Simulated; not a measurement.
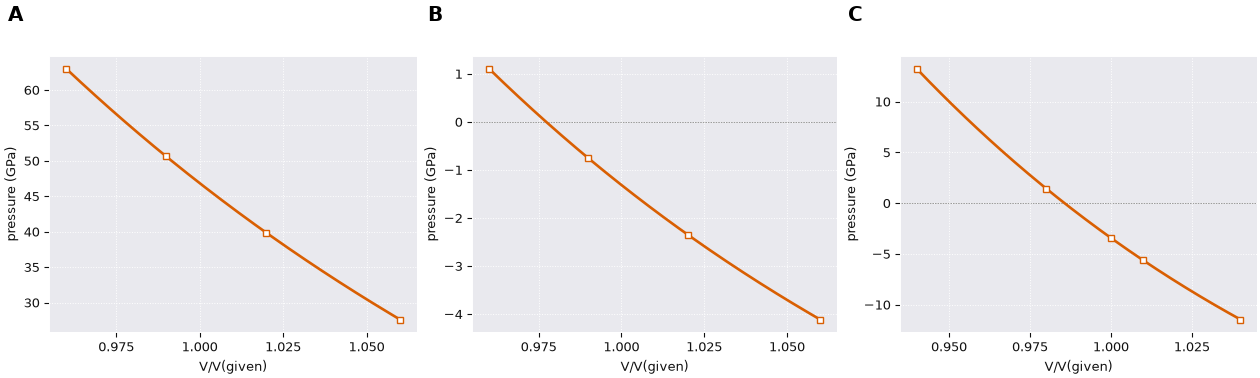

Each panel shows the pressure against V/V(given) for one of these solids: AgB₂, P6/mmm (No. 191), 8.4 Å³/atom; NaScSe₂, R-3m (No. 166), 23.0 Å³/atom; ZnPt₃, Pm-3m (No. 221), 14.8 Å³/atom.

Method: periodic Kohn-Sham DFT of a crystal at fixed atoms, scaled to the stated factor times the given cell; pressure positive in compression, energy less spherical unpolarised free atoms. Level: PBEsol.

Match the panels to the solids.

Answer. A is AgB₂ (pressure from 27.6 GPa to 63.0 GPa); B is NaScSe₂ (pressure from −4.111 GPa to 1.110 GPa); C is ZnPt₃ (pressure from −11.4 GPa to 13.3 GPa).

For AgB₂, limits of the calculation: PAW files made with PBE; field gradient without spin-orbit coupling on heavy atoms; no gap: field gradients move with the k mesh; the volumes run don't bracket the minimum of the energy, so any equilibrium value is extrapolated; the atomic fractions, and in a volume scan the shape, are frozen while scaling, which makes layered, chain and framework solids too stiff.

For NaScSe₂, limits of the calculation: PAW files made with PBE; the atomic fractions, and in a volume scan the shape, are frozen while scaling, which makes layered, chain and framework solids too stiff.

For ZnPt₃, limits of the calculation: field gradient without spin-orbit coupling on heavy atoms; no gap: field gradients move with the k mesh; no spin-orbit coupling on heavy atoms.

Time and hardware: 13 timed runs behind this (inputs of 3 to 4 atoms) took 5.1 to 32 s of wall time each (median 6.8 s), on one thread of Arm Neoverse V2 or Intel Xeon Platinum 8488C (Sapphire Rapids). Launch command: `dft run input.yaml --threads 1 --pin off --max-ram 4096MiB --backend cpu --events-out ev --progress --plain --runs-dir out`. The hosts were shared, and the program was a development build.
